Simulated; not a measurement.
Consider this structure.

```yaml
crystal:
  lattice:
    - [4.22500, 0.00000, 0.00000]
    - [0.00000, 4.22500, 0.00000]
    - [0.00000, 0.00000, 5.96215]
  atoms:
    - { symbol: In, position: [0.99050, 0.00000, 0.50000] }
    - { symbol: Ga, position: [0.51183, 0.50000, 0.00000] }
    - { symbol: As, position: [0.01003, 0.50000, 0.76847] }
    - { symbol: As, position: [0.49351, 0.00000, 0.23152] }
```

### Work out the structure from the coordinates.

It has the composition InGaAs₂. The symmetry is that of Pm (No. 6), on a primitive monoclinic lattice. The cell has 4 atoms, namely 1 In, 1 Ga, 2 As. Each In atom has four As in a tetrahedral arrangement at 2.64 to 2.66 Å around it. The coordination shell of Ga holds four As in a tetrahedral arrangement at 2.52 to 2.53 Å. Each As atom has two In and two Ga in a tetrahedral arrangement (2.64 to 2.66 Å to In, 2.52 to 2.53 Å to Ga) around it. The bonds build a three-dimensional framework.

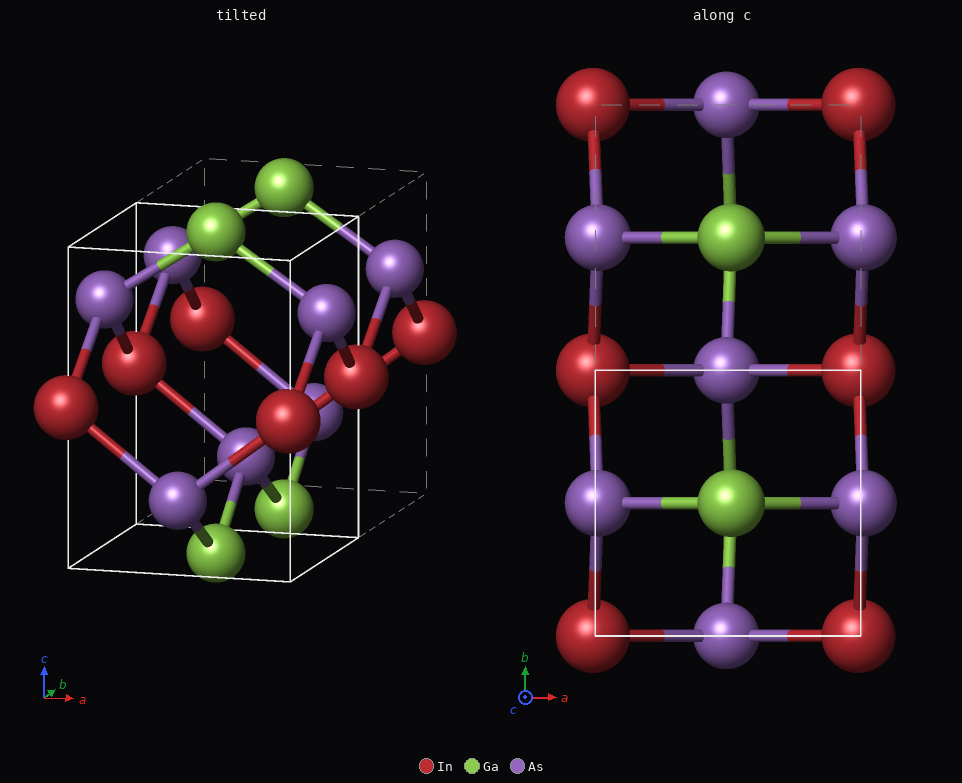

An orthographic ball-and-stick view of the structure, slightly off an axis and along the c axis. The solid box is one conventional unit cell, and 1×2×1 cells are shown. Colours: indium red, gallium green, arsenic purple.

The structure comes from a structure listed in the Materials Project. The cell was then strained or its atoms displaced on purpose. It went into a calculation with the program.

Timing: the r2SCAN single point behind this (4 atoms in its input) took 48 s (wall time) on 2 threads of Intel Xeon Platinum 8259CL (Skylake/Cascade Lake), with a peak memory of 0.88 GiB. Command: `dft run input.yaml --threads 2 --pin off --max-ram 5120MiB --backend cpu --events-out ev --progress --plain --runs-dir out`. The host was shared with other jobs. The program was a development build.
